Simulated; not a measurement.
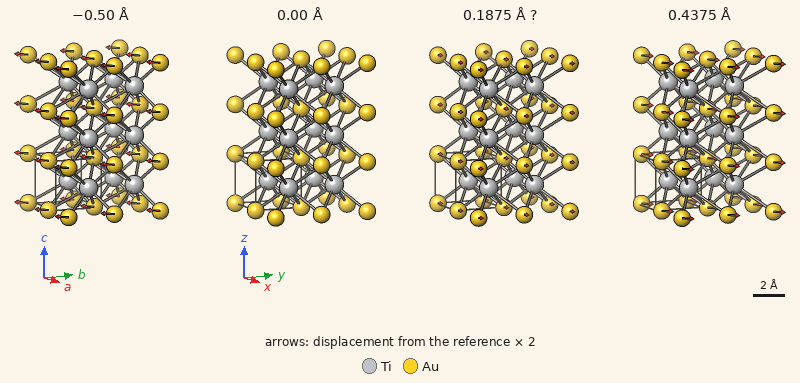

A scan of solid TiAu (Pm-3m): the whole Au sublattice is shifted rigidly, along Cartesian [1 1 0], all else fixed. The picture is a ball-and-stick view of the cell of the calculation, repeated 2 × 2 × 3 with one cell outlined, seen slightly off an axis. Red arrows: displacements from the reference.

Method: DFT r2SCAN, scalar-relativistic, plane waves, PAW. Settings: plane-wave cutoff 500 eV; k-point mesh 14 × 14 × 14; occupations gaussian; smearing width 0.15 eV; no spin polarisation. Energies (free energies at the smearing named) are counted from the cell as listed in its source, which wasn't relaxed.

| displacement (Å) | ΔE (meV/cell) |
| --- | --- |
| −0.5000 | 425 |
| −0.2500 | 88 |
| 0.0000 | 0 |
| 0.0625 | 5 |
| 0.1250 | 21 |
| 0.1875 | ? |
| 0.3125 | 141 |
| 0.3750 | 212 |
| 0.4375 | 304 |

**Fill in the missing row.**

A straight line between the two neighbours gives 61 meV/cell. A cubic through the four nearest rows (0.0625, 0.1250, 0.3125, 0.3750) gives, with Lagrange weights, (−0.3000)(5) + (1.0000)(21) + (0.5000)(141) + (−0.2000)(212) = 48 meV/cell. The calculation gives 48 meV/cell, so the cubic is right to the digits shown and the straight line 13 meV/cell too high, as the curve bends upwards here.

The whole profile:

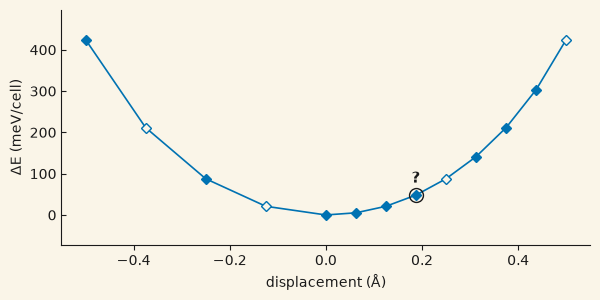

Cost: 9 of the runs behind this (r2SCAN single point; inputs of 2 atoms) took 11 to 71 s of wall time each (median 51 s), on one thread of Arm Neoverse V2. Launch command: `dft run input.yaml --threads 1 --pin off --max-ram 2560MiB --backend cpu --events-out ev --progress --plain --runs-dir out`. The hosts were shared, so the times are rough. The program was a development build.
